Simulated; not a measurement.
A series of calculations on S

### Relaxation

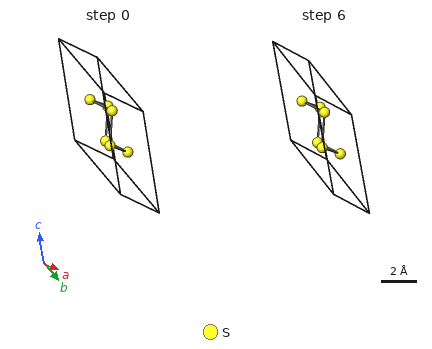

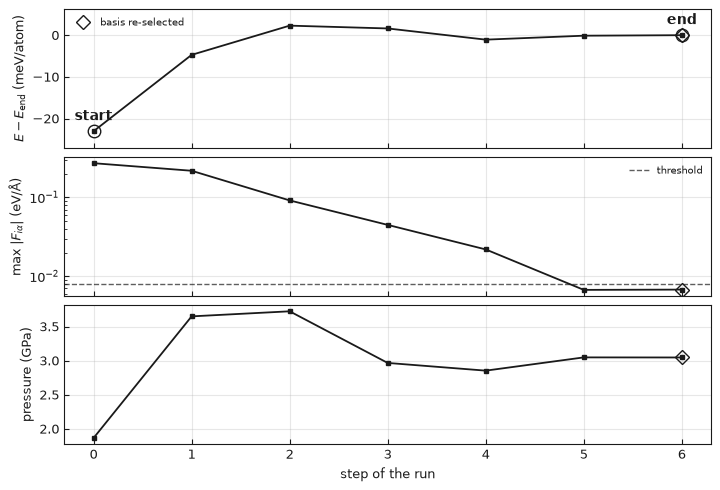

First and last geometry of a relaxation of crystalline S (set up in R-3), with the history of the run. Style: ball-and-stick. Shown: the cell of the calculation, slightly off an axis.

Case: relaxed at 3 GPa.

Computed with an electronic-structure code, DFT PBEsol, scalar-relativistic, plane waves, PAW. Set-up: plane-wave cutoff 420 eV; k-point mesh 6 × 6 × 6; occupations gaussian; smearing width 0.02 eV; target pressure 3 GPa; no spin polarisation; cell and atoms relaxed; force threshold 0.008 eV/Å; at most 50 steps.

> What do the curves and the structures tell?

It converged. After 5 accepted moves (6 points after the start) the energy has risen by 23.0 meV per atom. With the target pressure of 3 GPa, the enthalpy E + pV changes by −36.5 meV per atom. Largest force component: 0.27 eV/Å at the start, 0.0068 eV/Å at the end. The pressure goes from 1.87 to 3.05 GPa. The SCF was repeated once at an unchanged geometry on a basis and grid sized afresh for the cell, which shifted the energy by 0.1 meV per atom at most. The largest moves relative to the cell, 0.075 Å, are those of S atoms. Cell: a = b = c 6.132 → 5.990 Å (−2.3 %), α 114.6° → 115.5°, β 114.6° → 115.5°, γ 114.6° → 115.5°. Volume −14.3 %. Among the contacts that change: S–S 2.056 → 2.075 Å. The space group stays R-3 (No. 148).

### Relaxation

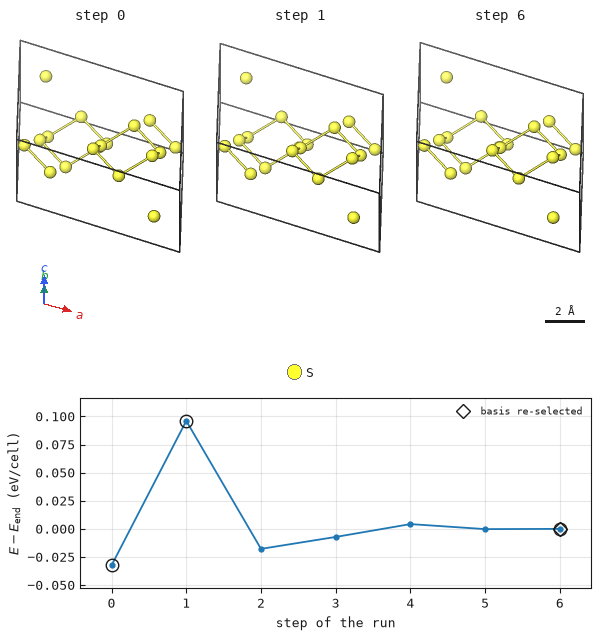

Frames of a relaxation of solid S (set up in R-3), marked on the history of the run. A ball-and-stick model of the conventional cell (3 times the calculation's cell), seen from a free direction. Lengths and directions refer to the drawn axes.

Case: relaxed at 8 GPa.

Computed with DFT PBEsol, scalar-relativistic, plane waves, PAW.

The input:
```yaml
crystal:
  lattice:
    - [4.9338588803, 2.8485647527, 1.250860844]
    - [-4.9338588803, 2.8485647527, 1.250860844]
    - [0.0, -5.6971295053, 1.2508608441]
  atoms:
    - { symbol: S, position: [0.5834991156, 0.3386300014, 0.2233417169] }
    - { symbol: S, position: [0.2233417169, 0.5834991156, 0.3386300014] }
    - { symbol: S, position: [0.3386300014, 0.2233417169, 0.5834991156] }
    - { symbol: S, position: [0.4165008844, 0.6613699986, 0.7766582831] }
    - { symbol: S, position: [0.7766582831, 0.4165008844, 0.6613699986] }
    - { symbol: S, position: [0.6613699986, 0.7766582831, 0.4165008844] }
basis:
  ecutwfc: 420
kpoints:
  mp_grid: { grid: [12, 12, 12] }
hamiltonian:
  xc: pbesol
scf:
  occupations: { method: gaussian, width: 0.02 }
output:
  forces: true
  stress: true
  eigenvalues: true
relax:
  adjacent_minimum: "off"
  f_tol: 0.008
  max_steps: 50
  cell: { stress_tol: 0.08, p_target: 8.0 }
```

Command:
```bash
dft run input.yaml --threads 1 --pin off --max-ram 2560MiB --backend cpu --events-out ev --progress --plain --runs-dir out
```

### Describe the path.

The largest moves relative to the cell, 0.055 Å, are those of S1, S2, S3, S4, S5 and S6. S6 goes along [0 1 3]. The volume changes by −3.7 %, with a = b 9.868 → 9.863 Å (0.0 %), c 3.753 → 3.619 Å (−3.6 %). Some distances before and after: S1–S5 2.020 → 2.073 Å. The space group stays R-3 (No. 148). After 5 accepted moves (6 points after the start) the energy has risen by 32.4 meV per cell of the calculation. With the target pressure of 8 GPa, the enthalpy E + pV changes by −0.160 eV per cell of the calculation. Largest force component: 0.73 eV/Å at the start, 0.0015 eV/Å at the end. Pressure: 11.27 GPa at the start and 7.99 GPa at the end. At 1 point the geometry stayed and the basis and grid were re-selected for the new cell (energy shift of 0.2 meV per cell of the calculation at most each time). Energy changes below include the shifts from bases selected anew. From step 0 to 1: S atoms move most (0.05 Å), volume −5.1 %, energy +0.129 eV per cell of the calculation. From step 1 to 6: S atoms move most (0.03 Å), volume +1.5 %, energy −96.1 meV per cell of the calculation.

### A change

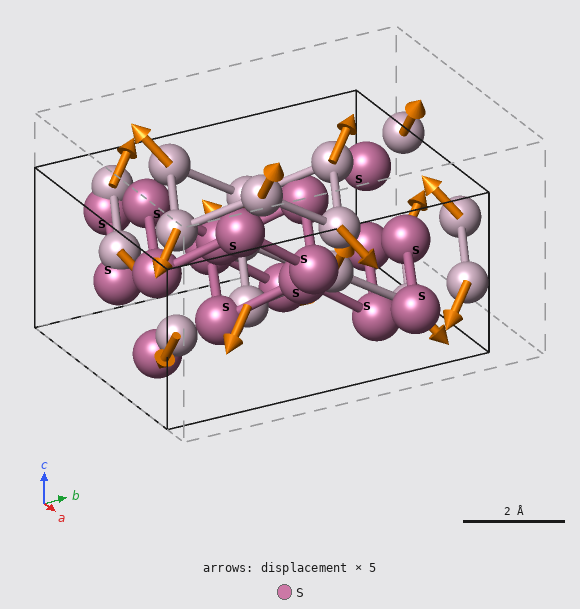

Crystalline S (set up in R-3), drawn pale, and a changed version of it, drawn solid. The orange arrows show how the atoms are displaced (without the part that the change of the cell carries along), magnified 5 times. The picture is a ball-and-stick view of the conventional cell (3 times the calculation's cell), seen slightly off an axis. Lengths and directions refer to the drawn axes.

The calculation used an electronic-structure code, DFT PBEsol, scalar-relativistic, plane waves, PAW. (plane-wave cutoff 420 eV; occupations gaussian; smearing width 0.02 eV; no spin polarisation) The k-mesh is chosen for each cell (6×6×6, 12×12×12).

> Describe the change and its computed effect.

The crystal is put under a hydrostatic pressure of 30 GPa. Cell and atoms are relaxed at that pressure. Energy change: +457 meV per atom. (The two runs use different k-meshes.) The pressure goes from 0.0 to 29.9 GPa. The volume changes by −41.0 %, with a = b 10.419 → 9.271 Å (−11.0 %), c 4.378 → 3.263 Å (−25.5 %). The largest moves relative to the cell, 0.23 Å, are those of S atoms. Among the bonded contacts that change: S–S 2.075 → 2.068 Å. The space group stays R-3 (No. 148).

### Series

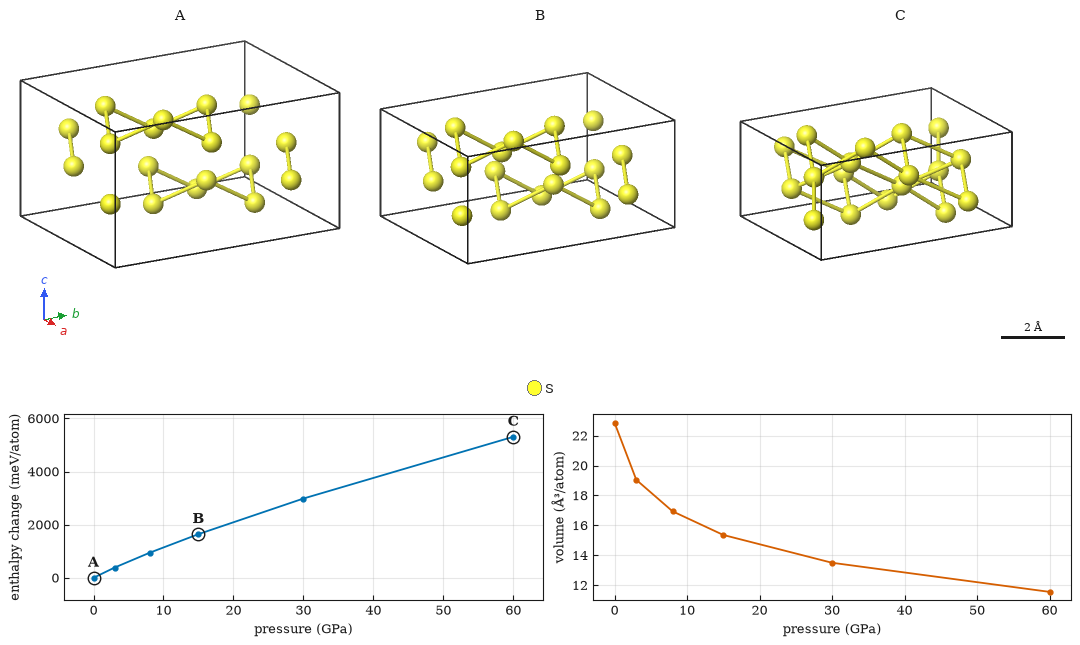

Members of a series of calculations on crystalline S (set up in R-3), marked on the first curve. A ball-and-stick model of the conventional cell (3 times the calculation's cell), seen slightly off an axis. Lengths and directions refer to the drawn axes.

Computed with an electronic-structure code, DFT PBEsol, scalar-relativistic, plane waves, PAW. (plane-wave cutoff 420 eV; occupations gaussian; no spin polarisation) The k-mesh is chosen for each cell (6×6×6, 12×12×12). Smearing widths differ between the runs.

Question: Describe the series.

Answer: The structure is relaxed at several pressures. A (pressure 0.0 GPa): enthalpy change 0.0 meV/atom, volume 22.86 Å³ per atom. B (pressure 15.0 GPa): enthalpy change 1643 meV/atom, volume 15.36 Å³ per atom. C (pressure 60.0 GPa): enthalpy change 5308 meV/atom, volume 11.55 Å³ per atom. The rest compares A with C. The volume changes by −49.5 %, with a = b 10.419 → 8.867 Å (−14.9 %), c 4.378 → 3.053 Å (−30.3 %). Some distances before and after: S–S 3.381 → 2.418 Å, S–S 3.271 → 2.397 Å, S–S 2.075 → 2.052 Å. New contacts form: S–S (3.27 → 2.40 Å), S–S (3.38 → 2.42 Å).

Cost: 6 of the runs behind this (inputs of 6 atoms) took 47 s to 4.8 min of wall time each (median 3.9 min), on one thread of Arm Neoverse V1 or Intel Xeon Platinum 8259CL (Skylake/Cascade Lake). Of these: PBEsol cell relaxation, 60 s. The hosts were shared, and the program was a development build.
